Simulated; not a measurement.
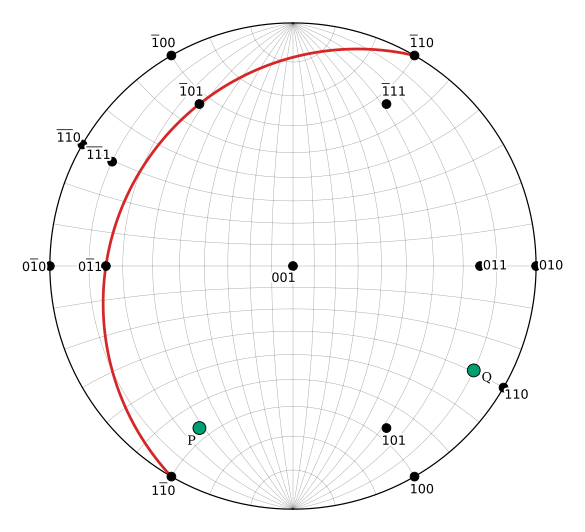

For Cu, coordinates from a relaxation with DFT r2SCAN, scalar-relativistic, plane waves, PAW: stereographic projection of plane normals (upper hemisphere) centred on (0 0 1). All values are computed from the atomic coordinates in the standard setting (tolerance 0.002 Å).

a = 2.529 Å, b = 2.529 Å, c = 8.264 Å, α = 90.00°, β = 90.00°, γ = 120.00°.

### Index the poles marked P, Q.

P is (1 −1 1), in four indices (1 −1 0 1), 75.2° from the centre; Q is (1 1 1), in four indices (1 1 −2 1), 81.3° from the centre.

### Which zone does the coloured great circle trace?

The zone [1 1 1]: its poles satisfy h + k + l = 0.

### What is the angle between the normals of (0 1 1) and (0 1 0), and what are their d_hkl = 1/|g|?

14.8°; d = 2.117 Å and 2.190 Å.

A run of the r2SCAN cell relaxation behind this (4 atoms in its input) took 50 s of wall time on one thread of AMD EPYC 9R45 (Zen 5), with a peak memory of 0.71 GiB. The host was shared, and the program was a development build.
